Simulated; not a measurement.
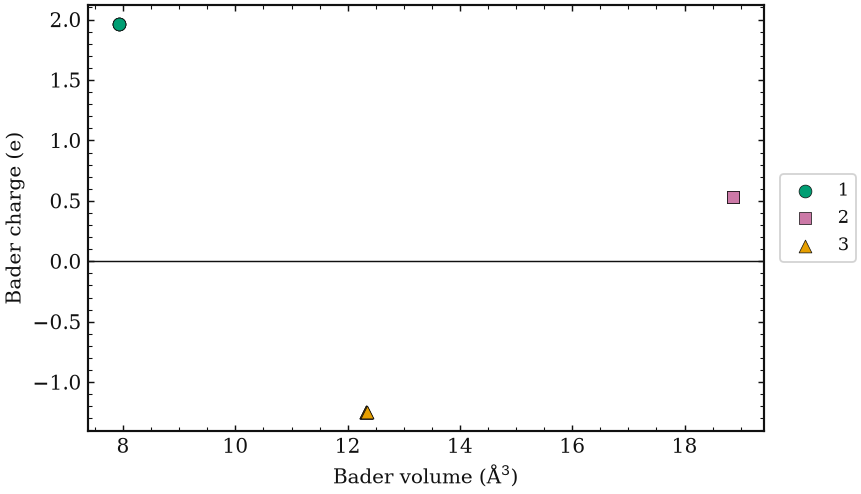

Bader charges of the atoms (positive: electrons lost), against the volumes of their basins.

System: FeAgO₂, space group P6_3/mmc, 16 atoms in the cell.

Computed with an electronic-structure code: DFT with PBE, PAW plane waves, Ueff = 6.79 eV on Fe d; Ueff = 2.62 eV on O p, spin-polarised, 8×4×2 k mesh, 420 eV cutoff.

### Which number is which element?

1 is Fe; 2 is Ag; 3 is O. The Bader charges are Fe +1.96 e, Ag +0.53 e and O −1.25 e.

The run behind this (16 atoms in its input) took 3.2 min on 2 threads (processor not recorded). The program was a development build.
